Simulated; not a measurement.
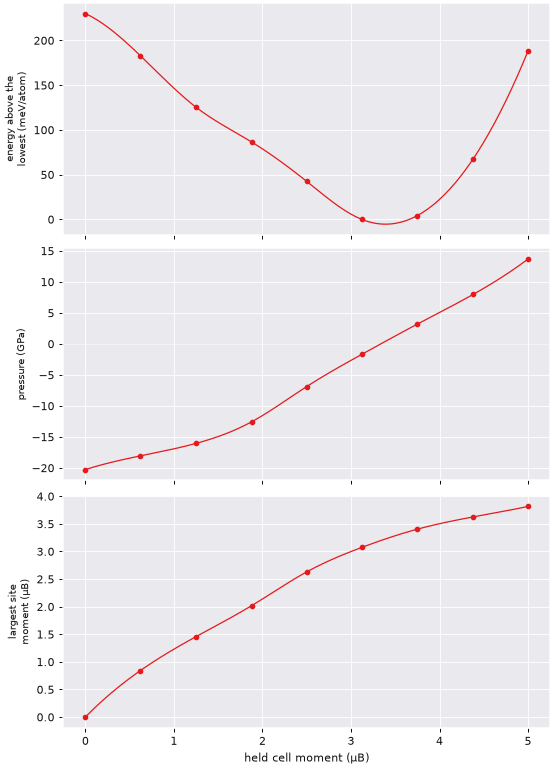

The picture above shows the energy above the lowest, pressure and largest site moment against held cell moment for MnRh, space group P4/mmm (No. 123).

Cell as given: a = 2.779 Å, b = 2.779 Å, c = 3.560 Å, α = 90.00°, β = 90.00°, γ = 90.00°; 2 atoms.

Method: fixed-spin-moment curve at fixed atoms: the total collinear moment of the cell is held, energies count from the lowest point of the curve, pressure is positive in compression; plane-wave DFT of a periodic cell. Level: PBE, collinear spin.

cell charge 0 e; exact exchange fraction 0; potentials PAW default; wave cutoff 420 eV; k mesh 16x16x12; k shift none; occupation rule Gaussian; occupation width 0.1 eV.

Question: Where does the curve of the energy above the lowest have its lowest point?

Answer: The lowest computed point is at held cell moment 3.12 μB (0 meV/atom).

Question: Read off the course of the pressure.

Answer: It rises from −20.3 GPa at held cell moment 0.00 μB to 13.7 GPa at 5.00 μB, and changes sign near 3.34 μB.

Limits of the calculation: one run started without moments.

The computed values:

| held cell moment (μB) | energy above the lowest (meV/atom) | pressure (GPa) | largest site moment (μB) |
| --- | --- | --- | --- |
| 0.00 | 230 | −20.3 | 0.000 |
| 0.62 | 183 | −18.1 | 0.841 |
| 1.25 | 125 | −16.1 | 1.457 |
| 1.88 | 86 | −12.6 | 2.020 |
| 2.50 | 42 | −6.9 | 2.630 |
| 3.12 | 0 | −1.7 | 3.072 |
| 3.75 | 4 | 3.2 | 3.404 |
| 4.38 | 68 | 8.0 | 3.626 |
| 5.00 | 188 | 13.7 | 3.815 |

Cost: 9 timed runs behind this (PBE single point; inputs of 2 atoms) took 13 to 31 s of wall time each (median 24 s), on one thread of Arm Neoverse V2. Launch command: `dft run input.yaml --threads 1 --pin off --max-ram 2560MiB --backend cpu --events-out ev --progress --plain --runs-dir out`. The hosts were shared, so the times are rough. The program was a development build.
